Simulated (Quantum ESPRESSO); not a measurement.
## Run report: IrO₂, single-point calculation (part 1 of 2)

IrO₂ (6 atoms in the cell), computed with Kohn-Sham DFT of a periodic cell, PBE, DFT+U, GBRV 1.5 PBE, spin-polarised (Quantum ESPRESSO 7.5).

The structure derives from an entry of the Crystallography Open Database.

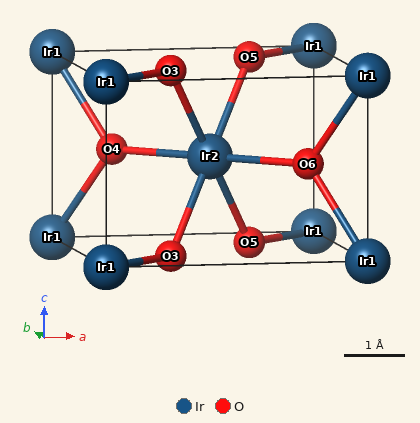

**Figure 1.** The input geometry (ball-and-stick view of the cell of the calculation, seen slightly off an axis; atoms are numbered from 1 in the order of the input). An atom can appear more than once, as a periodic image. Near neighbours in the periodic cell (some may lie outside the picture): Ir has 6 O at 1.98 Å; O has 3 Ir at 1.98 Å.

### Summary

| quantity | value |
| --- | --- |
| outcome | converged |
| space group (tolerance 0.01 Å) | P4₂/mnm (136) |
| electrons treated | 54 |
| free energy | −6694.9019 eV |
| Fermi energy | 13.328 eV |
| gap on the k-point mesh | none (metallic) |
| net moment of the cell | 1.50 μB |
| integrated absolute moment | 1.59 μB |
| pressure | 11.95 GPa |
| largest force (length of the vector) | 0.651 eV/Å |
| hardware | 2 threads of Arm Neoverse V2, 24 GiB of memory available, shared host |
| wall time | 17 s (CPU time 33 s) |
| peak memory | 0.34 GiB |

### Notes

Notes on the run: negative rho. Points of doubt noted for this run: coarse mesh. Spin–orbit coupling is left out, which matters for Ir. The k-point mesh is coarse for a cell of this size, so the results may not be converged.

### Input file
```
&CONTROL
  calculation = 'scf'
  prefix = 'pwscf'
  outdir = './tmp'
  pseudo_dir = './pseudo'
  tprnfor = .true.
  tstress = .true.
  disk_io = 'nowf'
/
&SYSTEM
  ibrav = 0
  nat = 6
  ntyp = 2
  ecutwfc = 45
  ecutrho = 360
  nbnd = 40
  occupations = 'smearing'
  smearing = 'gaussian'
  degauss = 0.00367493
  nspin = 2
  starting_magnetization(1) = 0.3333
  starting_magnetization(2) = 0
/
&ELECTRONS
  conv_thr = 2.4d-07
  electron_maxstep = 100
  mixing_beta = 0.7
  mixing_ndim = 20
/
ATOMIC_SPECIES
Ir   192.2170 ir_pbe_v1.2.uspp.F.UPF
O     15.9990 o_pbe_v1.2.uspp.F.UPF
CELL_PARAMETERS angstrom
   4.4990002600    0.0000000000    0.0000000000
   0.0000000000    4.4990002600    0.0000000000
   0.0000000000    0.0000000000    3.1460001800
ATOMIC_POSITIONS crystal
Ir     0.0000000000    0.0000000000    0.0000000000
Ir     0.5000000000    0.5000000000    0.5000000000
O      0.3110000000    0.3110000000    0.0000000000
O      0.1890000000    0.8110000000    0.5000000000
O      0.6890000000    0.6890000000    0.0000000000
O      0.8110000000    0.1890000000    0.5000000000
K_POINTS automatic
2 2 3 0 0 0
HUBBARD {ortho-atomic}
U Ir-5d 4.0
```

Launched with:
```bash
OMP_NUM_THREADS=1 mpirun -n 2 pw.x -in pw.in > pw.out
```

### Output
```
This program is part of the open-source Quantum ESPRESSO suite
     for quantum simulation of materials; please cite
         "P. Giannozzi et al., J. Phys.:Condens. Matter 21 395502 (2009);
         "P. Giannozzi et al., J. Phys.:Condens. Matter 29 465901 (2017);
         "P. Giannozzi et al., J. Chem. Phys. 152 154105 (2020);
          URL
     in publications or presentations arising from this work. More details at

     Message from routine setup:
     using ibrav=0 with symmetry is DISCOURAGED, use correct ibrav instead

     Subspace diagonalization in iterative solution of the eigenvalue problem:
     a serial algorithm will be used

     --------------------
     sticks:   dense  smooth     PW     G-vecs:    dense   smooth      PW
     Min        1038     520    151                24802     8768    1414
     Max        1039     521    154                24805     8769    1415
     Sum        2077    1041    305                49607    17537    2829

     Using Slab Decomposition

     bravais-lattice index     =            0
     lattice parameter (alat)  =       8.5019  a.u.
     unit-cell volume          =     429.7218 (a.u.)^3
     number of atoms/cell      =            6
     number of atomic types    =            2
     number of electrons       =        54.00
     number of Kohn-Sham states=           40
     kinetic-energy cutoff     =      45.0000  Ry
     charge density cutoff     =     360.0000  Ry
     scf convergence threshold =      2.4E-07
     mixing beta               =       0.7000
     number of iterations used =           20  plain     mixing
     Exchange-correlation= SLA  PW   PBE  PBE
                           (   1   4   3   4   0   0   0)
     Hubbard projectors: ortho-atomic
     Hubbard parameters of DFT+U (Dudarev formulation) in eV:
     U(Ir-5d) =  4.0000

     Internal variables: lda_plus_u =T, lda_plus_u_kind = 0

     Internal variables: orbital_resolved =F, hub_pot_fix =F, apply_U = F

     celldm(1)=   8.501878  celldm(2)=   0.000000  celldm(3)=   0.000000
     celldm(4)=   0.000000  celldm(5)=   0.000000  celldm(6)=   0.000000

     crystal axes: (cart. coord. in units of alat)
               a(1) = (   1.000000   0.000000   0.000000 )
               a(2) = (   0.000000   1.000000   0.000000 )
               a(3) = (   0.000000   0.000000   0.699267 )

     reciprocal axes: (cart. coord. in units 2 pi/alat)
               b(1) = (  1.000000  0.000000  0.000000 )
               b(2) = (  0.000000  1.000000  0.000000 )
               b(3) = (  0.000000  0.000000  1.430070 )

     PseudoPot. # 1 for Ir read from file:
     ir_pbe_v1.2.uspp.F.UPF
     Pseudo is Ultrasoft + core correction, Zval = 15.0
     Generated by new atomic code, or converted to UPF format
     Using radial grid of  983 points,  7 beta functions with:
                l(1) =   0
                l(2) =   0
                l(3) =   1
                l(4) =   1
                l(5) =   1
                l(6) =   2
                l(7) =   2
     Q(r) pseudized with  8 coefficients,  rinner =    1.400   1.400   1.400
                                                       1.400   1.400

     PseudoPot. # 2 for O  read from file:
     o_pbe_v1.2.uspp.F.UPF
     Pseudo is Ultrasoft + core correction, Zval =  6.0
     Generated by new atomic code, or converted to UPF format
     Using radial grid of  737 points,  5 beta functions with:
                l(1) =   0
                l(2) =   0
                l(3) =   1
                l(4) =   1
                l(5) =   2
     Q(r) pseudized with  8 coefficients,  rinner =    0.900   0.900   0.900
                                                       0.900   0.900

     atomic species   valence    mass     pseudopotential
     Ir               15.00   192.21700     Ir( 1.00)
     O                 6.00    15.99900     O ( 1.00)

     Starting magnetic structure
     atomic species   magnetization
     Ir              0.333
     O               0.000

     16 Sym. Ops., with inversion, found ( 8 have fractional translation)

   Cartesian axes

     site n.     atom                  positions (alat units)
         1        Ir     tau(   1) = (   0.0000000   0.0000000   0.0000000  )
         2        Ir     tau(   2) = (   0.5000000   0.5000000   0.3496333  )
         3        O      tau(   3) = (   0.3110000   0.3110000   0.0000000  )
         4        O      tau(   4) = (   0.1890000   0.8110000   0.3496333  )
         5        O      tau(   5) = (   0.6890000   0.6890000   0.0000000  )
         6        O      tau(   6) = (   0.8110000   0.1890000   0.3496333  )

     number of k points=     6  Gaussian smearing, width (Ry)=  0.0037
                       cart. coord. in units 2pi/alat
        k(    1) = (   0.0000000   0.0000000   0.0000000), wk =   0.0833333
        k(    2) = (   0.0000000   0.0000000   0.4766900), wk =   0.1666667
        k(    3) = (   0.0000000  -0.5000000   0.0000000), wk =   0.1666667
        k(    4) = (   0.0000000  -0.5000000   0.4766900), wk =   0.3333333
        k(    5) = (  -0.5000000  -0.5000000   0.0000000), wk =   0.0833333
        k(    6) = (  -0.5000000  -0.5000000   0.4766900), wk =   0.1666667

     Dense  grid:    49607 G-vectors     FFT dimensions: (  54,  54,  36)

     Smooth grid:    17537 G-vectors     FFT dimensions: (  40,  40,  30)

     Check: negative core charge=   -0.000001
     Generating pointlists ...
     new r_m :   0.1814 (alat units)  1.5425 (a.u.) for type    1
     new r_m :   0.1814 (alat units)  1.5425 (a.u.) for type    2

     Initial potential from superposition of free atoms

     starting charge      52.9999, renormalised to      54.0000

     negative rho (up, down):  4.882E-01 2.436E-01

     STARTING HUBBARD OCCUPATIONS:

     =================== HUBBARD OCCUPATIONS ===================
     ------------------------ ATOM    1 ------------------------
     Tr[ns(  1)] (up, down, total) =   5.00000  3.50000  8.50000
     Atomic magnetic moment for atom   1 =   1.50000
     SPIN  1
     eigenvalues:
       1.000  1.000  1.000  1.000  1.000
     eigenvectors (columns):
       1.000  0.000  0.000  0.000  0.000
       0.000  1.000  0.000  0.000  0.000
       0.000  0.000  1.000  0.000  0.000
       0.000  0.000  0.000  1.000  0.000
       0.000  0.000  0.000  0.000  1.000
     occupation matrix ns (before diag.):
       1.000  0.000  0.000  0.000  0.000
       0.000  1.000  0.000  0.000  0.000
       0.000  0.000  1.000  0.000  0.000
       0.000  0.000  0.000  1.000  0.000
       0.000  0.000  0.000  0.000  1.000
     SPIN  2
     eigenvalues:
       0.700  0.700  0.700  0.700  0.700
     eigenvectors (columns):
       1.000  0.000  0.000  0.000  0.000
       0.000  1.000  0.000  0.000  0.000
       0.000  0.000  1.000  0.000  0.000
       0.000  0.000  0.000  1.000  0.000
       0.000  0.000  0.000  0.000  1.000
     occupation matrix ns (before diag.):
       0.700  0.000  0.000  0.000  0.000
       0.000  0.700  0.000  0.000  0.000
       0.000  0.000  0.700  0.000  0.000
       0.000  0.000  0.000  0.700  0.000
       0.000  0.000  0.000  0.000  0.700
     ------------------------ ATOM    2 ------------------------
     Tr[ns(  2)] (up, down, total) =   5.00000  3.50000  8.50000
     Atomic magnetic moment for atom   2 =   1.50000
     SPIN  1
     eigenvalues:
       1.000  1.000  1.000  1.000  1.000
     eigenvectors (columns):
       1.000  0.000  0.000  0.000  0.000
       0.000  1.000  0.000  0.000  0.000
       0.000  0.000  1.000  0.000  0.000
       0.000  0.000  0.000  1.000  0.000
       0.000  0.000  0.000  0.000  1.000
     occupation matrix ns (before diag.):
       1.000  0.000  0.000  0.000  0.000
       0.000  1.000  0.000  0.000  0.000
       0.000  0.000  1.000  0.000  0.000
       0.000  0.000  0.000  1.000  0.000
       0.000  0.000  0.000  0.000  1.000
     SPIN  2
     eigenvalues:
       0.700  0.700  0.700  0.700  0.700
     eigenvectors (columns):
       1.000  0.000  0.000  0.000  0.000
       0.000  1.000  0.000  0.000  0.000
       0.000  0.000  1.000  0.000  0.000
       0.000  0.000  0.000  1.000  0.000
       0.000  0.000  0.000  0.000  1.000
     occupation matrix ns (before diag.):
       0.700  0.000  0.000  0.000  0.000
       0.000  0.700  0.000  0.000  0.000
       0.000  0.000  0.700  0.000  0.000
       0.000  0.000  0.000  0.700  0.000
       0.000  0.000  0.000  0.000  0.700

     Number of occupied Hubbard levels =   17.0000

     Atomic wfc used for Hubbard projectors are orthogonalized

     Starting wfcs are   40 randomized atomic wfcs

     Self-consistent Calculation

     iteration #  1     ecut=    45.00 Ry     beta= 0.70
     Davidson diagonalization with overlap
     ethr =  1.00E-02,  avg # of iterations =  4.6

     =================== HUBBARD OCCUPATIONS ===================
     ------------------------ ATOM    1 ------------------------
     Tr[ns(  1)] (up, down, total) =   3.92512  2.19309  6.11821
     Atomic magnetic moment for atom   1 =   1.73203
     SPIN  1
     eigenvalues:
       0.459  0.536  0.960  0.974  0.996
     eigenvectors (columns):
      -0.616 -0.000  0.788 -0.000  0.000
       0.000 -0.707 -0.000 -0.707 -0.000
      -0.000  0.707 -0.000 -0.707 -0.000
       0.000 -0.000  0.000  0.000 -1.000
       0.788  0.000  0.616 -0.000  0.000
     occupation matrix ns (before diag.):
       0.770 -0.000 -0.000 -0.000  0.243
      -0.000  0.755  0.219  0.000  0.000
      -0.000  0.219  0.755  0.000  0.000
      -0.000  0.000  0.000  0.996 -0.000
       0.243  0.000  0.000 -0.000  0.649
     SPIN  2
     eigenvalues:
       0.242  0.258  0.479  0.551  0.664
     eigenvectors (columns):
      -0.000 -0.622 -0.000 -0.000  0.783
       0.707 -0.000  0.707 -0.000  0.000
      -0.707  0.000  0.707 -0.000  0.000
       0.000  0.000 -0.000 -1.000 -0.000
       0.000  0.783  0.000 -0.000  0.622
     occupation matrix ns (before diag.):
       0.507 -0.000  0.000 -0.000  0.198
      -0.000  0.360  0.119  0.000  0.000
       0.000  0.119  0.360  0.000  0.000
      -0.000  0.000  0.000  0.551 -0.000
       0.198  0.000  0.000 -0.000  0.415
     ------------------------ ATOM    2 ------------------------
     Tr[ns(  2)] (up, down, total) =   3.92512  2.19309  6.11821
     Atomic magnetic moment for atom   2 =   1.73203
     SPIN  1
     eigenvalues:
       0.459  0.536  0.960  0.974  0.996
     eigenvectors (columns):
       0.616 -0.000 -0.788 -0.000 -0.000
      -0.000 -0.707  0.000 -0.707  0.000
      -0.000 -0.707 -0.000  0.707 -0.000
       0.000  0.000  0.000 -0.000 -1.000
       0.788 -0.000  0.616  0.000  0.000
     occupation matrix ns (before diag.):
       0.770 -0.000 -0.000  0.000 -0.243
      -0.000  0.755 -0.219  0.000  0.000
      -0.000 -0.219  0.755  0.000  0.000
       0.000  0.000  0.000  0.996 -0.000
      -0.243  0.000  0.000 -0.000  0.649
     SPIN  2
     eigenvalues:
       0.242  0.258  0.479  0.551  0.664
     eigenvectors (columns):
       0.000  0.622 -0.000 -0.000 -0.783
      -0.707  0.000  0.707  0.000 -0.000
      -0.707  0.000 -0.707  0.000  0.000
       0.000  0.000  0.000  1.000 -0.000
       0.000  0.783  0.000  0.000  0.622
     occupation matrix ns (before diag.):
       0.507 -0.000 -0.000  0.000 -0.198
      -0.000  0.360 -0.119  0.000  0.000
      -0.000 -0.119  0.360  0.000  0.000
       0.000  0.000  0.000  0.551 -0.000
      -0.198  0.000  0.000 -0.000  0.415

     Number of occupied Hubbard levels =   12.2364

     negative rho (up, down):  3.804E-01 2.276E-01

     total energy              =    -490.03138596 Ry
     estimated scf accuracy    <       3.86747871 Ry

     total magnetization       =     3.53 Bohr mag/cell
     absolute magnetization    =     4.13 Bohr mag/cell

     iteration #  2     ecut=    45.00 Ry     beta= 0.70
     Davidson diagonalization with overlap
     ethr =  7.16E-03,  avg # of iterations =  2.2

     negative rho (up, down):  3.891E-01 2.644E-01

     total energy              =    -490.05577300 Ry
     estimated scf accuracy    <      10.15573684 Ry

     total magnetization       =     1.46 Bohr mag/cell
     absolute magnetization    =     1.72 Bohr mag/cell

     iteration #  3     ecut=    45.00 Ry     beta= 0.70
     Davidson diagonalization with overlap
     ethr =  7.16E-03,  avg # of iterations =  2.0

     negative rho (up, down):  3.492E-01 2.842E-01

     total energy              =    -492.01496063 Ry
     estimated scf accuracy    <       0.20312031 Ry

     total magnetization       =     1.83 Bohr mag/cell
     absolute magnetization    =     2.31 Bohr mag/cell

     iteration #  4     ecut=    45.00 Ry     beta= 0.70
     Davidson diagonalization with overlap
     ethr =  3.76E-04,  avg # of iterations =  2.5

     negative rho (up, down):  3.385E-01 2.950E-01
```
